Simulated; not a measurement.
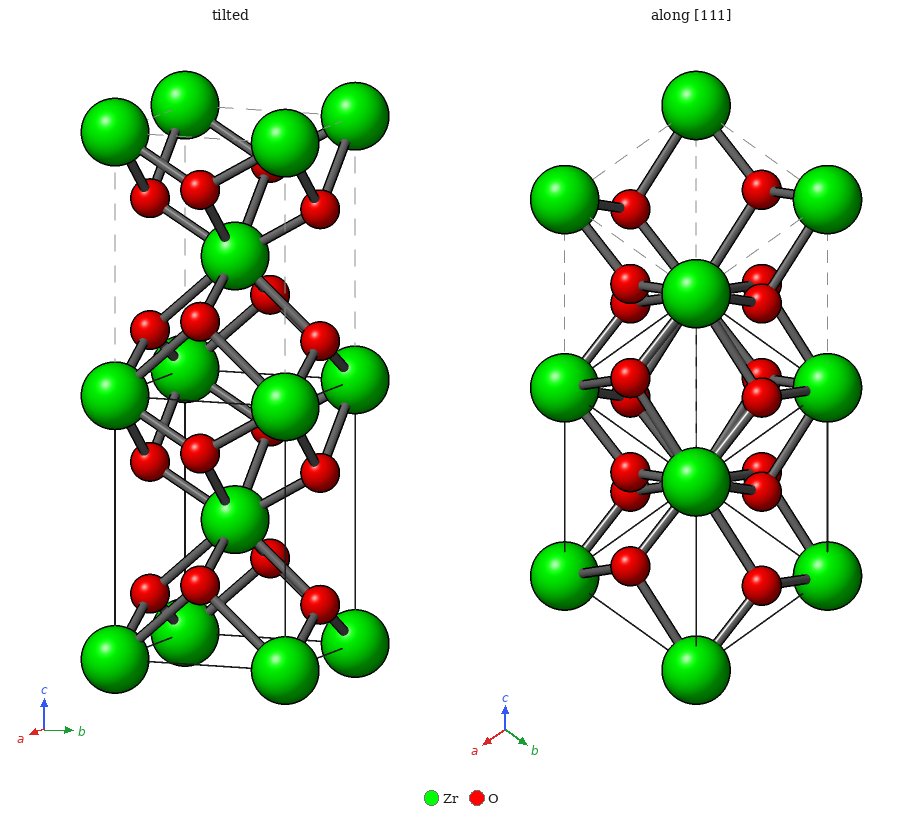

Drawn in the ball-and-stick manner and seen slightly off an axis and along [111]. The drawing covers 1×1×2 cells, and the solid lines enclose one conventional unit cell. Cell: a = 3.600 Å, b = 3.600 Å, c = 5.225 Å, α = 90.00°, β = 90.00°, γ = 90.00°.

In words:

Its composition is ZrO2. The structure has P4_2/nmc (No. 137) symmetry and a primitive tetragonal lattice. Atoms per cell: 6 (2 Zr, 4 O). Zr is coordinated by eight O in a distorted cubic arrangement at about 2.1 to 2.4 Å. O is linked to four Zr in a distorted tetrahedral arrangement at about 2.1 to 2.4 Å. Some metal-metal contacts may not be counted. The bonds build a three-dimensional framework.

The cell started as a structure listed in the Materials Project. Earlier steps of the study may have refined or changed the cell and positions. It went into a calculation with the program.

Time and hardware: a run of the PBE single point behind this (6 atoms in its input) took 1.7 s (wall time) on one thread of Intel Xeon 6975P-C (Granite Rapids), with a peak memory of 0.37 GiB. The host was shared, and the program was a development build.
